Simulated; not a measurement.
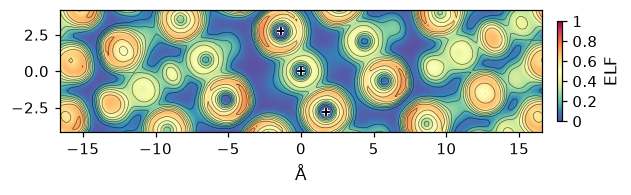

The ELF on a plane through atoms (crosses mark nuclei in the plane).

Method: DFT PBE, scalar-relativistic, plane waves, PAW.

Candidates:
A. Bi2Te3, a = 4.45 Å, b = 4.45 Å, c = 32.17 Å, α = 90.00°, β = 90.00°, γ = 120.00°. Space group R-3m.
B. TaAs, a = 12.11 Å, b = 3.46 Å, c = 3.46 Å, α = 90.00°, β = 104.31°, γ = 90.00°. Space group Cm; a cell that goes back to a database of computed crystals (as listed there, or changed since), not necessarily the ambient phase.

### Which candidate gave the map?

Candidate A: Bi2Te3 on the (111) plane of the conventional cell, which holds Bi and Te. Bi–Te (3.09 Å): the ELF peaks at about 0.65 in the valence shell of Te, 1.3 Å from its nucleus, and drops to about 0.35 between the two atoms. Bi–Te (3.29 Å): the ELF peaks at about 0.65 in the valence shell of Te, 1.3 Å from its nucleus, and drops to about 0.30 between the two atoms.

Wall time of the runs: PBE cell relaxation (5 atoms), 90 s on 2 threads of Arm Neoverse V2; PBE relaxation (8 atoms), 4.2 min on one thread of Intel Xeon 6975P-C (Granite Rapids). This isn't a like-for-like benchmark. The hosts were shared with other jobs. The program was a development build.
